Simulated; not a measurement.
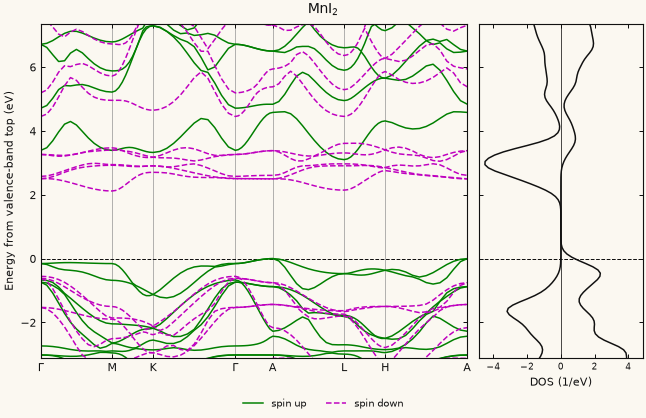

Band structure and density of states. Energies are counted from the top of the valence band. The path runs straight from each named point to the next. Spin-down states are drawn negative. The DOS curve is built from the levels of the k mesh with Gaussians 0.55 eV wide, which also blur the band edges; ripples of that width can come from the mesh.

**What lattice type does the k path imply?**

A hexagonal (primitive) lattice: the path Γ–M–K–Γ–A–L–H–A runs through the special points of its Brillouin zone.

Calculation on CdI2-type MnI₂, space group P-3m1 (No. 164), 3 atoms in the cell; a = 4.160 Å, c = 6.820 Å (hexagonal axes).

Computed with an electronic-structure code: r2SCAN, all-electron LAPW, collinear spin, ferromagnetic start, no spin-orbit coupling, 7×7×4 k mesh, Fermi-Dirac smearing of 0.05 eV.

**Read off the fundamental gap and say whether it is direct.**

The bands leave a gap. The gap along this path is 2.12 eV and indirect, from the valence-band top at A to the conduction-band bottom at M; the smallest direct gap within one spin is 3.06 eV, at Γ. The top filled level has spin up and the bottom empty one spin down.

**What do the unequal spin channels mean for the moment?**

The two spin channels differ: the cell has a net moment of 5.0 μB, with spin up in the majority.

The run ends ferromagnetic, with 5.00 μB a cell. The cell's inner coordinates are idealised or old. Spin-orbit coupling is left out, which matters for I. The magnetic state is the one that this start led to; another may lie lower. LDA, GGA and most meta-GGA functionals understate gaps.

The r2SCAN band structure behind this (3 atoms in its input) took 29 s of wall time on 4 threads of Arm Neoverse V1, with a peak memory of 0.68 GiB. Command: `dft run input.yaml --threads 4 --pin off --max-ram 12288MiB --backend cpu --events-out ev --progress --plain --runs-dir out`. The host was shared with other jobs. The program was a development build.
